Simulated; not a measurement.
**Band-structure calculation, with input and output: HfO$_{2}$ (part 1 of 2)**

The run: band-structure calculation of HfO$_{2}$ (P4₂/nmc, 6 atoms in the cell). Method and program: DFT PBE, spin-orbit coupling, plane waves, PAW.

The structure derives from a Materials Project entry. Figures and captions count atoms from 1; the log counts them from 0 in places.

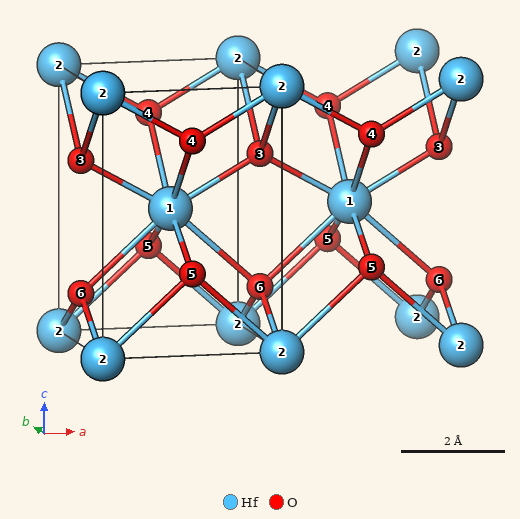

Fig. 1: The structure as given in the input (ball-and-stick view of the cell of the calculation, repeated 2 × 1 × 1, seen slightly off an axis; atoms are numbered from 1 in the order of the input).

**Input**
```yaml
crystal:
  lattice:
    - [3.6043047991, 0.0, 0.0]
    - [0.0, 3.6043047991, 0.0]
    - [0.0, 0.0, 5.2639673039]
  atoms:
    - { symbol: Hf, position: [0.5, 0.5, 0.5] }
    - { symbol: Hf, position: [0.0, 0.0, 0.0] }
    - { symbol: O, position: [0.0, 0.5, 0.6932520932] }
    - { symbol: O, position: [0.5, 0.0, 0.8067479068] }
    - { symbol: O, position: [0.5, 0.0, 0.3067479068] }
    - { symbol: O, position: [0.0, 0.5, 0.1932520932] }
basis:
  ecutwfc: 420
kpoints:
  mp_grid: { grid: [6, 6, 4] }
  band_path:
    path:
      - [[0.0, 0.0, 0.0], [0.0, 0.5, 0.0], [0.5, 0.5, 0.0], [0.0, 0.0, 0.0], [0.0, 0.0, 0.5], [0.0, 0.5, 0.5], [0.5, 0.5, 0.5], [0.0, 0.0, 0.5]]
      - [[0.0, 0.5, 0.0], [0.0, 0.5, 0.5]]
      - [[0.5, 0.5, 0.0], [0.5, 0.5, 0.5]]
    npoints: 10
hamiltonian:
  xc: pbe
scf:
  occupations: { method: gaussian, width: 0.02 }
output:
  forces: true
  stress: true
  eigenvalues: true
  populations: true
  dos: { projected: true, de: 0.02 }
  bader: false
  write_density: true
  write_potential: true
  elf: true
  volumetric_format: npy
magnetization:
  noncollinear: true
  spin_orbit: true
```

Run on 2 threads of Arm Neoverse V2, 24 GiB of memory available, shared host.

Command:
```bash
dft run input.yaml --threads 2 --pin off --max-ram 5120MiB --backend cpu --events-out ev --progress --plain --runs-dir out
```

**Log**
```
Engine: dft, aarch64-unknown-linux-gnu
Pseudopotentials: kind: paw_fr
Pseudopotential: Hf, paw_fr, valence charge 26, recommended cutoff 420 eV (normal), Hf.paw#standard-fr
Pseudopotential: O, paw_fr, valence charge 6, recommended cutoff 420 eV (normal), O.paw#standard-fr
Functional definition: PBE
  parameter kappa = 0.804
  parameter beta = 0.06672455060314922
  exchange = pbe_x(kappa = kappa, mu = beta*pi^2/3)
  correlation = pbe_c(beta = beta)
non-collinear run that drives no moment, with spin-orbit: no starting moment large enough to seed its density (crystal.atoms[].spin), no starting occupations that ask for one, no magnetisation constraint and no magnetic field, so the semilocal B_xc is pinned to zero
Crystal: 6 atoms, lattice volume = 68.384 Å³
Basis set: ecut = 420 eV, 1321 PW (Γ), exchange–correlation on 50×50×72 points (8 copies of the dense FFT grid, shifted against one another)
Bands: 92, of which v1, the nominal top of the filled ones, is band 76 counted from 1 (75 counted from 0)
Symmetry: 16 space group operations + 16 with time reversal
Magnetic group: BNS 137.508 (UNI 1168), of the structure as read, at distance tolerance 4.1e-5 Å
k-points: 30 of 144
Projection manifold: j_resolved (fully-relativistic pseudo-atomic orbitals)
Non-local potential: Hf, projectors of the file, l = 0: 3, l = 1: 4, l = 2: 4, l = 3: 6
Non-local potential: O, projectors of the file, l = 0: 2, l = 1: 4, l = 2: 2
PAW form: soft (Blöchl's): semilocal exchange-correlation on the pseudo side does not see the compensation charge
PAW one-centre angular grid: Hf, 590 points (default); XC on 64 Gauss nodes
PAW one-centre angular grid: O, 110 points (default); XC on 64 Gauss nodes
Initial density: superposition of atomic densities (chi_scale 0.1, normalization cell, long waves kept (reshape's long-wave potential 0.00 eV rms))
Initial wavefunctions: pseudopotential atomic-orbital guess
Functional: x = pbe(κ = 0.804, μ = 0.2195149727645171), c = pbe(β = 0.06672455060314922)
SCF iter   1: F=—  HF=-33761.313661 eV  |F-HF|=—  |Δ(HF+E_count)|=         —  Δρ=8.27e-2  dr2=3.72e0  dr2_m=0.00e0 (ungated)  ethr=3.10e-3  |M|=0.00e0 ∫|m|=0.00e0 μB  |m|>n=0.0e0 m-floor=0.0e0 τ_xc=0.0e0  β_m=0.30  ⟨swp⟩=5.9  Hψ=5467  notcnv=0  defer=2
preconditioner: auto → Resta (q_TF=auto, 2.777 Å⁻¹)  ε∞=5.1  [insulator: Δε(μ)=3.605 eV  Ē_g=18.924 eV  σ=0.020 eV  W_gap=1.00  n_scr=28 (ndim 8)  ℏωp=38.1 eV  f_vac=0.003  D(μ)=0.00/eV (n_scr^D=0)  ε∞_Penn≈5.1]
spin=Noncollinear: Resta preconditioning applied to the charge; magnetization (m_x, m_y, m_z) channels mix plain (no charge-response kernel on spin).
SCF iter   2: F=—  HF=-33760.676729 eV  |F-HF|=—  |Δ(HF+E_count)|=   6.37e-1  Δρ=5.41e-2  dr2=1.62e0  dr2_m=0.00e0 (ungated)  ethr=3.10e-3  |M|=0.00e0 ∫|m|=0.00e0 μB  |m|>n=0.0e0 m-floor=0.0e0 τ_xc=0.0e0  β_m=0.52  ⟨swp⟩=3.0  Hψ=2597  notcnv=0  defer=244
SCF iter   3: F=—  HF=-33760.297283 eV  |F-HF|=—  |Δ(HF+E_count)|=   3.79e-1  Δρ=2.17e-2  dr2=2.91e-1  dr2_m=0.00e0 (ungated)  ethr=2.14e-3  |M|=0.00e0 ∫|m|=0.00e0 μB  |m|>n=0.0e0 m-floor=0.0e0 τ_xc=0.0e0  β_m=0.54  ⟨swp⟩=2.2  Hψ=1884  notcnv=0  defer=244
SCF iter   4: F=—  HF=-33760.255641 eV  |F-HF|=—  |Δ(HF+E_count)|=   4.16e-2  Δρ=7.01e-3  dr2=2.61e-2  dr2_m=0.00e0 (ungated)  ethr=3.83e-4  |M|=0.00e0 ∫|m|=0.00e0 μB  |m|>n=0.0e0 m-floor=0.0e0 τ_xc=0.0e0  β_m=0.77  ⟨swp⟩=2.5  Hψ=2539  notcnv=0  defer=244
SCF iter   5: F=—  HF=-33760.271911 eV  |F-HF|=—  |Δ(HF+E_count)|=   1.63e-2  Δρ=2.86e-3  dr2=5.83e-3  dr2_m=0.00e0 (ungated)  ethr=3.43e-5  |M|=0.00e0 ∫|m|=0.00e0 μB  |m|>n=0.0e0 m-floor=0.0e0 τ_xc=0.0e0  β_m=0.67  ⟨swp⟩=2.0  Hψ=2180  notcnv=0  defer=244
SCF iter   6: F=—  HF=-33760.270294 eV  |F-HF|=—  |Δ(HF+E_count)|=   1.62e-3  Δρ=7.76e-4  dr2=3.73e-4  dr2_m=0.00e0 (ungated)  ethr=7.67e-6  |M|=0.00e0 ∫|m|=0.00e0 μB  |m|>n=0.0e0 m-floor=0.0e0 τ_xc=0.0e0  β_m=0.84  ⟨swp⟩=2.0  Hψ=2515  notcnv=0  defer=244
SCF iter   7: F=—  HF=-33760.271187 eV  |F-HF|=—  |Δ(HF+E_count)|=   8.94e-4  Δρ=4.08e-4  dr2=1.12e-4  dr2_m=0.00e0 (ungated)  ethr=4.90e-7  |M|=0.00e0 ∫|m|=0.00e0 μB  |m|>n=0.0e0 m-floor=0.0e0 τ_xc=0.0e0  β_m=0.92  ⟨swp⟩=2.0  Hψ=2400  notcnv=0  defer=244
SCF iter   8: F=—  HF=-33760.271321 eV  |F-HF|=—  |Δ(HF+E_count)|=   1.34e-4  Δρ=6.93e-5  dr2=2.87e-6  dr2_m=0.00e0 (ungated)  ethr=1.48e-7  |M|=0.00e0 ∫|m|=0.00e0 μB  |m|>n=0.0e0 m-floor=0.0e0 τ_xc=0.0e0  β_m=0.96  ⟨swp⟩=2.0  Hψ=2398  notcnv=0  defer=244
SCF iter   9: F=—  HF=-33760.271330 eV  |F-HF|=—  |Δ(HF+E_count)|=   8.43e-6  Δρ=1.45e-5  dr2=1.14e-7  dr2_m=0.00e0 (ungated)  ethr=3.77e-9  |M|=0.00e0 ∫|m|=0.00e0 μB  |m|>n=0.0e0 m-floor=0.0e0 τ_xc=0.0e0  β_m=0.98  ⟨swp⟩=2.0  Hψ=2507  notcnv=0  defer=244
SCF iter  10: F=-33760.271330 eV  HF=-33760.271330 eV  |F-HF|=2.55e-9  |Δ(HF+E_count)|=   2.06e-7  Δρ=1.40e-6  dr2=7.64e-10  dr2_m=0.00e0 (ungated)  ethr=1.32e-10  |M|=0.00e0 ∫|m|=0.00e0 μB  |m|>n=0.0e0 m-floor=0.0e0 τ_xc=0.0e0  ⟨swp⟩=13.9  Hψ=9846  notcnv=0
SCF 1 converged in 10 iterations: F = -33760.271330 eV  dr2 = 7.64e-10
  greatest PAW one-centre occupation: 0.999 electrons in one spin orbital (limit 2), on the Hf atom at site 1 (counted from 0), in its partial waves of l = 0
```

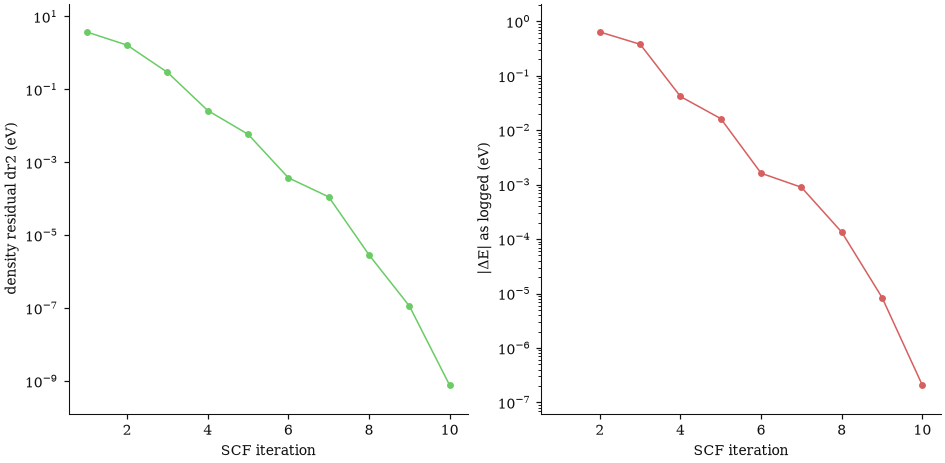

Fig. 2: Convergence of the self-consistent field: density residual dr2 and size of the energy change against the SCF iteration. The residual falls at every step.

```
NSCF: frozen V_eff on 93 k-points
SCF converged after 10 iterations
Magnetization: |M| = 0.0000 μB,  M = (+0.0000, +0.0000, +0.0000) μB
Absolute magnetization: 0.0000 μB (∫|m|)
  site 0: m = (+0.0000, +0.0000, +0.0000) μB, |m| = 0.0000 μB  (R = 0.85 Å)
  site 1: m = (+0.0000, +0.0000, +0.0000) μB, |m| = 0.0000 μB  (R = 0.85 Å)
  site 2: m = (+0.0000, +0.0000, +0.0000) μB, |m| = 0.0000 μB  (R = 0.85 Å)
  site 3: m = (+0.0000, +0.0000, +0.0000) μB, |m| = 0.0000 μB  (R = 0.85 Å)
  site 4: m = (+0.0000, +0.0000, +0.0000) μB, |m| = 0.0000 μB  (R = 0.85 Å)
  site 5: m = (+0.0000, +0.0000, +0.0000) μB, |m| = 0.0000 μB  (R = 0.85 Å)
Free energy (F): -33760.271330 eV
Harris-Foulkes:  -33760.271330 eV  (|F-HF|=2.55e-9)
Internal energy: -33760.271330 eV  (E = F + TS)
E sigma→0 (E₀):  -33760.271330 eV
Fermi energy:    16.694343 eV
--- Per-component energies (eV) ---
  E_band       = 29.739528
  E_kinetic    = 1542.373196
  E_local      = -11843.430540  (includes V_loc(G=0)·N_el)
  E_nonlocal   = -2297.314010
  E_hartree    = 5413.333356
  E_xc         = -894.399385
  E_vxc        = -908.778834  (∫ρ·V_xc dr)
  E_paw        = -14522.567837  (= ΣΔE_a)
  E_vpaw       = 2710.214131  (= ΣTr[D̂ρ^β])
  E_aug_tail   = 0.010031  (compensation charges beyond the density's cutoff)
  E_ewald      = -11158.276141
  E_smearing   = -0.000000  (= −TS)
  E_closure    = 0.000000  (closes the sum)
  Σ components = -33760.271330   (vs F -33760.271330, Δ=0.00e0)
--- Forces (eV/Å), atoms counted from 1 ---
  atom   1  Hf    -0.00000000     0.00000000    -0.00000000
  atom   2  Hf     0.00000000     0.00000000     0.00000000
  atom   3  O     -0.00000000     0.00000000    -0.01382321
  atom   4  O      0.00000000     0.00000000     0.01382321
  atom   5  O     -0.00000000     0.00000000     0.01382321
  atom   6  O      0.00000000     0.00000000    -0.01382321
  max |Σ_I F_I| component: 1.73e-17 eV/Å
--- Stress (GPa, compression-positive) ---
       -0.260403       0.000000      -0.000000
        0.000000      -0.260403       0.000000
       -0.000000       0.000000      -0.175174
  P = ⅓ Tr σ = -0.2320 GPa (-2.320 kbar)
--- Band table (eV; the first three rows and the last of 30) ---
  k-point 0: bands = ["-45.8538", "-45.8538", "-45.8404", "-45.8404", "-20.2331", "-20.2331", "-20.1463", "-20.1463", "-12.7905", "-12.7905", "-12.4897", "-12.4897", "-12.4098", "-12.4098", "-12.3677", "-12.3677", "-3.5114", "-3.5114", "-1.9970", "-1.9970", "-1.7320", "-1.7320", "-1.2816", "-1.2816", "3.3218", "3.3218", "3.3314", "3.3314", "3.3317", "3.3317", "3.3354", "3.3354", "3.3464", "3.3464", "3.4233", "3.4233", "5.0399", "5.0399", "5.0575", "5.0575", "5.0723", "5.0723", "5.0742", "5.0742", "5.0776", "5.0776", "5.0839", "5.0839", "5.0840", "5.0840", "5.1820", "5.1820", "9.3040", "9.3040", "9.7848", "9.7848", "10.0163", "10.0163", "10.0188", "10.0188", "11.6577", "11.6577", "11.9894", "11.9894", "12.9716", "12.9716", "13.0572", "13.0572", "13.5801", "13.5801", "14.1990", "14.1990", "14.2955", "14.2955", "14.2970", "14.2970", "19.0308", "19.0308", "19.0527", "19.0527", "20.1999", "20.1999", "20.3332", "20.3332", "20.7027", "20.7027", "21.7447", "21.7447", "23.0890", "23.0890", "23.2416", "23.2416"]
```
